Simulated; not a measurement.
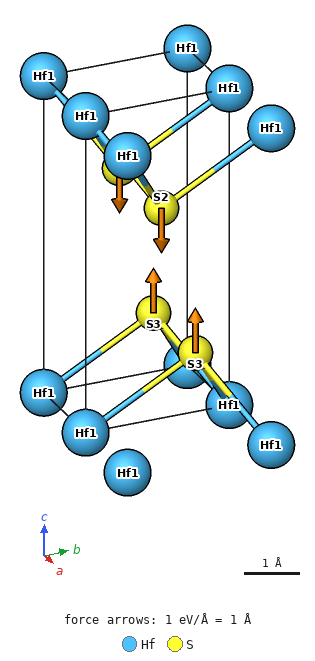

A changed version of a symmetric starting cell of HfS2, with the computed forces as orange arrows. Besides, all lengths are scaled by −2.2 % (volume −6.4 %). A ball-and-stick model of the cell of the calculation, repeated 2 × 1 × 1 with one cell outlined, seen slightly off an axis.

Level of theory: DFT PBEsol, scalar-relativistic, plane waves, PAW. Settings: plane-wave cutoff 420 eV; k-point mesh 9 × 9 × 6; occupations gaussian; smearing width 0.02 eV; no spin polarisation.

Where do the forces point?

Answer. The atoms keep their fractional coordinates. No relaxation follows. The starting cell wasn't computed here and needn't be at equilibrium, so the pressure needn't be due to the change alone. The pressure is 5.4 GPa (not all of it need come from the change, since the unchanged cell can be under pressure at this level too). The principal stresses (compression positive) are 5.8 GPa along c and 5.2 GPa across it. The largest forces, 0.86 eV/Å, act on S2 and S3; on S2 it points along −c. Among the bonded contacts that change: Hf–S 2.541 → 2.486 Å. The space group stays P-3m1 (No. 164).

Cost: the PBEsol single point behind this (3 atoms in its input) took 11 s on one thread (processor not recorded). Launch command: `dft run input.yaml --threads 1 --pin off --max-ram 1331MiB --backend cpu --events-out ev --progress --plain --runs-dir out`. The program was a development build.
